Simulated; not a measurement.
## CsHg₂ (space group Imma, No. 74): the states at the Fermi level

Input file:

```yaml
crystal:
  lattice:
    - [-2.76236071, 4.43527356, 4.77061847]
    - [2.76236071, -4.43527356, 4.77061847]
    - [2.76236071, 4.43527356, -4.77061847]
  atoms:
    - { symbol: Cs, position: [0.30857682, 0.55857682, 0.75] }
    - { symbol: Cs, position: [0.69142318, 0.44142318, 0.25] }
    - { symbol: Hg, position: [0.9039893, 0.83329548, 0.07069382] }
    - { symbol: Hg, position: [0.0960107, 0.16670452, 0.92930618] }
    - { symbol: Hg, position: [0.26260166, 0.83329548, 0.42930618] }
    - { symbol: Hg, position: [0.73739834, 0.16670452, 0.57069382] }
basis:
  ecutwfc: 420
kpoints:
  mp_grid: { grid: [8, 8, 8] }
hamiltonian:
  xc: pbe
  pseudopotentials: { kind: paw }
scf:
  occupations: { method: gaussian, width: 0.05 }
output:
  forces: true
  eigenvalues: true
  eigenstates:
    nscf_kmesh: { grid: [18, 18, 18] }
    top_band: c6
    de_dk: true
    localisation: true
  stress: true
checkpoint:
  write: ck
  compress: false
  write_wavefunctions: false
  write_every: 100000
```

Launched as:

```sh
dft run input.yaml --threads 2 --pin off --max-ram 5120MiB --backend cpu --events-out ev --progress --plain --runs-dir out
```

All numbers here come from DFT PBE, scalar-relativistic, plane waves, PAW; levels and slopes on a dense k mesh at the converged density. No spin polarisation. k mesh for the levels: 18×18×18. The geometry was not relaxed. The cell comes from a database of computed structures, not from a measurement.

## 1. The sheets

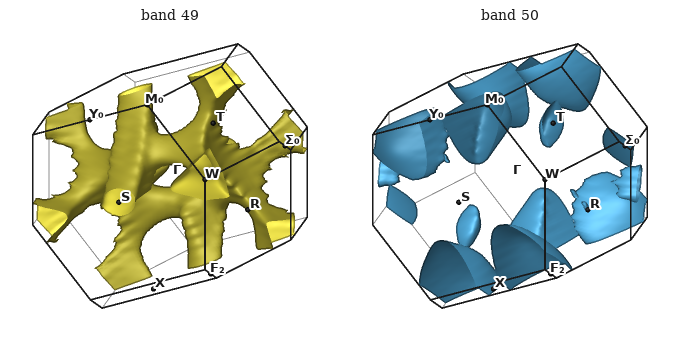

Fermi surface of this crystal. Each panel holds one band. The brighter face of a sheet looks towards empty states.

What does each sheet look like, and where are the electron and hole pockets?

Answer. Two bands cross the Fermi level; this is a three-dimensional metal.

Band 49: an open hole network that joins neighbouring zones in all directions (14 % of the zone).
Band 50: two electron pockets on the X–F₂ line (each 6.7 % of the zone), two electron pockets centred at T (each 0.37 % of the zone) and specks under 0.04 % of the zone, which the mesh doesn't resolve and which may come from the interpolation.
A pocket cut by a face of the zone is counted once with the part on the opposite face.

What does the calculation give for N(E_F) and the Drude plasma frequency?

Answer. The density of states at the Fermi level is 3.9 states/eV per primitive cell. The intraband plasma frequencies along the cartesian axes x, y and z of the cell as given are 2.7, 2.5 and 2.3 eV.

## 2. Weight on the atoms

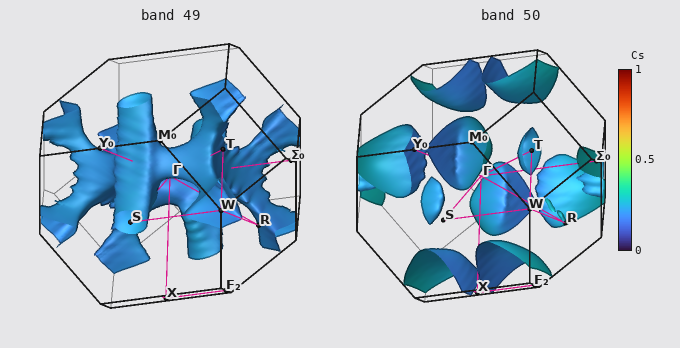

Fermi surface of this crystal, coloured by the weight of the states on Cs (Voronoi cells).

How much Cs character do the sheets have, and what else?

Answer. Band 49: Hg (78 %) and Cs (22 %). Band 50: Hg (76 %) and Cs (24 %).

## 3. Cuts and bands

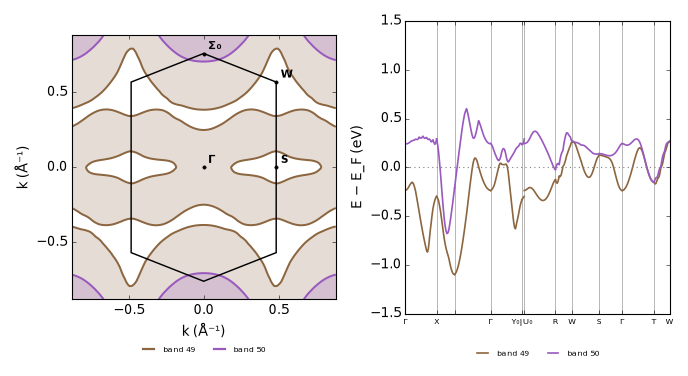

This crystal: cut through the Fermi surface in the plane through Γ, S and W, filled states shaded, and the bands that cross the Fermi level.

For each band, read its level at the labelled points (eV from the Fermi level).

Answer.
```
   band      Γ      X      S      R      T
band 49  −0.24  −0.30  +0.12  −0.13  −0.15
band 50  +0.24  +0.29  +0.14  −0.02  −0.15
```

Negative values are filled states.

Spin-orbit coupling is left out; with Cs and Hg it can split, shift or remove sheets. Necks and pockets thinner than about two mesh steps aren't resolved, so separate pockets may in truth be joined.

Cost: 9.5 min on 2 threads of Arm Neoverse N1, with other jobs on the host, peak memory 4.3 GiB.
